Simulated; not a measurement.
## MoS2: a failed or faulty run and its cure

System: MoS2 (slab, 6 atoms in the cell).
Method of the first run: DFT, PBE, dispersion d3bj, plane waves, PAW, PAW set soft_1.

The structure derives from an entry of the Crystallography Open Database. Text and figures count atoms from 1; the logs count them from 0 in places.

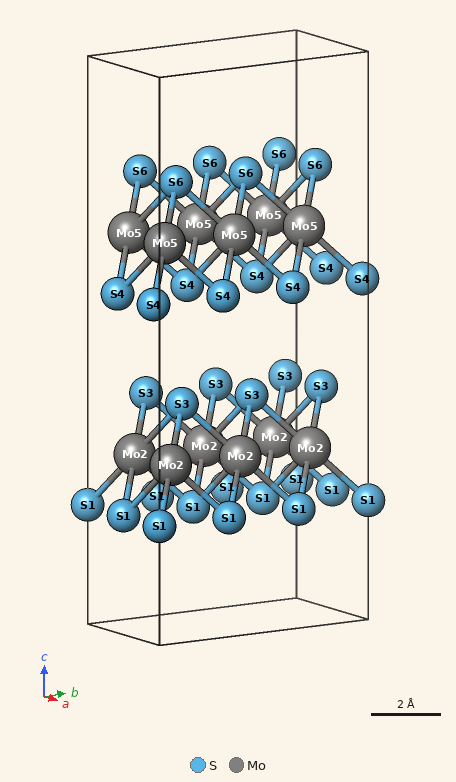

Figure 1. The structure as given in the input (ball-and-stick view of the 2 × 3 repeat of the cell, with the vacuum cut short, seen slightly off an axis; atoms are numbered from 1 in the order of the input).

### Input, the first run
```yaml
crystal:
  lattice:
    - [3.134659268, 0.0, 0.0]
    - [-1.567329634, 2.7146945583, 0.0]
    - [0.0, 0.0, 23.9375765799]
  atoms:
    - { symbol: S, position: [0.0, 0.0, 0.1879889547] }
    - { symbol: Mo, position: [0.6666666667, 0.3333333333, 0.2552219154] }
    - { symbol: S, position: [0.3333333333, 0.6666666667, 0.3224548761] }
    - { symbol: S, position: [0.8333333333, 1.0, 0.4578069235] }
    - { symbol: Mo, position: [1.5, 1.3333333333, 0.5250398842] }
    - { symbol: S, position: [1.1666666667, 1.6666666667, 0.5922728449] }
basis:
  ecutwfc: 420
kpoints:
  mp_grid: { grid: [12, 12, 1] }
hamiltonian:
  xc: pbe
  pseudopotentials: { kind: paw, paw: { folder: soft_1 } }
  dispersion: d3bj
scf:
  occupations: { method: gaussian, width: 0.1 }
  NELM: 60
  max_iter: 75
output:
  forces: true
  eigenvalues: true
efield:
  axis: 3
  dipole_correction: true
  ramp_width: 0.04
```

Launched with:
```bash
dft run input.yaml --threads 1 --pin off --max-ram 3072MiB --backend cpu --events-out ev --progress --plain --runs-dir out
```

Hardware: 1 thread of Arm Neoverse V2, 24 GiB of memory available, shared host.

### Output (the first run)
```
Error: YAML parse error: error: line 23 column 3: unknown field `NELM`, expected one of max_iter, algorithm, n_extra_bands, self_checks, convergence, lower_state_search, omitted_lower_state_checks, lower_solution_reach, mixing, occupations, eigensolver, initial_density, exx
  --> <input>:23:3
   |
21 | scf:
22 |   occupations: { method: gaussian, width: 0.1 }
23 |   NELM: 60
   |   ^ unknown field `NELM`, expected one of max_iter, algorithm, n_extra_bands, self_checks, convergence, lower_state_search, omitted_lower_state_checks, lower_solution_reach, mixing, occupations, eigensolver, initial_density, exx
24 |   max_iter: 75
25 | output:
   |
```

### What should be changed in this input?

A setting was made wrong on purpose: a keyword of another program (`scf.NELM`). The program refused the input: “YAML parse error: error: line 23 column 3: unknown field `NELM`, expected one of max_iter, algorithm, n_extra_bands, self_checks, convergence, lower_state_search, omitted_lower_state_checks, lower_solution_reach, mixing, occupations, eigensolver, initial_density, exx --> <input>:23:3 | 21 | scf: 22 | occupations: { …”

A run of the same system that converges differs from this input as follows (lines with − go, lines with + come):
```diff
-  NELM: 60
-  max_iter: 75
```

### Output, shortened to warnings, some set-up lines, iterations and results (the second run)
```
Basis set: ecut = 420 eV, 3957 PW (Γ), exchange–correlation on 48×48×324 points (8 copies of the dense FFT grid, shifted against one another)
Symmetry: 1 space group operations
k-points: 74 of 144 (time reversal used)
Initial density: superposition of atomic densities (neutral atoms: chi_scale 0, normalization atom)
[...]
SCF iter   1: F=—  HF=-13529.236662 eV  |F-HF|=—  |Δ(HF+E_count)|=         —  Δρ=6.58e-2  dr2=1.50e1  ethr=3.10e-3  p=-0.000 e·Å  D=-1.31e-6 V/Å  ΔV_dip=0.00 eV  …
SCF iter   2: F=—  HF=-13527.004006 eV  |F-HF|=—  |Δ(HF+E_count)|=    2.23e0  Δρ=4.00e-2  dr2=3.62e0  ethr=3.10e-3  p=0.001 e·Å  D=8.87e-4 V/Å  ΔV_dip=-0.02 eV  …
SCF iter   3: F=—  HF=-13526.238223 eV  |F-HF|=—  |Δ(HF+E_count)|=   7.66e-1  Δρ=9.31e-3  dr2=2.42e-1  ethr=3.10e-3  p=-0.000 e·Å  D=-1.55e-4 V/Å  ΔV_dip=0.00 eV  …
SCF iter   4: F=—  HF=-13526.179360 eV  |F-HF|=—  |Δ(HF+E_count)|=   5.89e-2  Δρ=1.15e-3  dr2=1.99e-3  ethr=4.66e-4  p=-0.000 e·Å  D=-6.26e-5 V/Å  ΔV_dip=0.00 eV  …
SCF iter   5: F=—  HF=-13526.180349 eV  |F-HF|=—  |Δ(HF+E_count)|=   9.88e-4  Δρ=2.12e-4  dr2=5.72e-5  ethr=3.83e-6  p=0.000 e·Å  D=1.26e-5 V/Å  ΔV_dip=-0.00 eV  …
SCF iter   6: F=—  HF=-13526.180428 eV  |F-HF|=—  |Δ(HF+E_count)|=   7.92e-5  Δρ=5.21e-5  dr2=5.97e-6  ethr=1.10e-7  p=-0.000 e·Å  D=-1.86e-5 V/Å  ΔV_dip=0.00 eV  …
SCF iter   7: F=—  HF=-13526.180428 eV  |F-HF|=—  |Δ(HF+E_count)|=   5.01e-7  Δρ=1.20e-5  dr2=3.05e-7  ethr=1.15e-8  p=0.000 e·Å  D=7.12e-6 V/Å  ΔV_dip=-0.00 eV  …
SCF iter   8: F=-13526.180428 eV  HF=-13526.180428 eV  |F-HF|=4.26e-9  |Δ(HF+E_count)|=   1.02e-7  Δρ=3.50e-6  dr2=3.70e-8  ethr=1.92e-10  p=-0.000 e·Å  D=-1.15e-6 V/Å  …
SCF 1 converged in 8 iterations: F = -13526.180428 eV  dr2 = 3.70e-8
SCF converged after 8 iterations
Free energy (F): -13526.180428 eV
Harris-Foulkes:  -13526.180428 eV  (|F-HF|=4.26e-9)
Internal energy: -13526.162842 eV  (E = F + TS)
E sigma→0 (E₀):  -13526.171635 eV
Entropy (-TS):   -0.017586 eV (-2.931 meV/atom)
Fermi energy:    3.426902 eV
Dipole field:    D = -0.000036 V/Å  (p = -0.000041 e·Å, saw-weighted, corrected)
Work function:   Φ+ = 5.0950 eV   Φ− = 5.0942 eV
Levels:          The Fermi level and band energies are counted from a zero that moves with the ramp; work functions are not
--- Per-component energies (eV) ---
  E_band       = -709.541830
  E_kinetic    = 1267.538086
  E_local      = -32802.416427  (includes V_loc(G=0)·N_el)
  E_nonlocal   = 434.386629
  E_hartree    = 15759.156095
  E_xc         = -707.920199
  E_vxc        = -770.171897  (∫ρ·V_xc dr)
  E_paw        = -8857.334627  (= ΣΔE_a)
  E_vpaw       = -357.194541  (= ΣTr[D̂ρ^β])
  E_aug_tail   = 0.000090  (compensation charges beyond the density's cutoff)
  E_efield     = 0.000000  (sawtooth field / dipole correction)
  E_vefield    = 0.000000  (∫n·V_field dr)
  E_ewald      = 11382.624575
  E_disp       = -2.197066  (pairwise vdW)
  E_smearing   = -0.017586  (= −TS)
  E_closure    = -0.000000  (closes the sum)
  Σ components = -13526.180428   (vs F -13526.180428, Δ=0.00e0)
--- Forces (eV/Å), atoms counted from 1 ---
  atom   1  S      0.00218250     0.00287853     0.03121927
  atom   2  Mo    -0.00751347    -0.00992833     0.06002011
  atom   3  S     -0.01258998    -0.00900741     0.02356751
  atom   4  S      0.01259005     0.00900731    -0.02359975
  atom   5  Mo     0.00751336     0.00992842    -0.06005991
  atom   6  S     -0.00218249    -0.00287865    -0.03124970
  max |Σ_I F_I| component: 1.02e-4 eV/Å
```

### The two runs side by side

| quantity | the first run | the second run |
| --- | --- | --- |
| outcome | refused | converged |
| free energy per atom (eV) | – | −2254.3634 |
| gap on the mesh (eV) | – | 0.00 |
| work function (eV) | – | 5.10 |
| largest force (eV/Å) | – | 0.061 |
| SCF iterations | – | 8 |
| irreducible k-points | – | 74 |
| plane waves at Γ | – | 3957 |
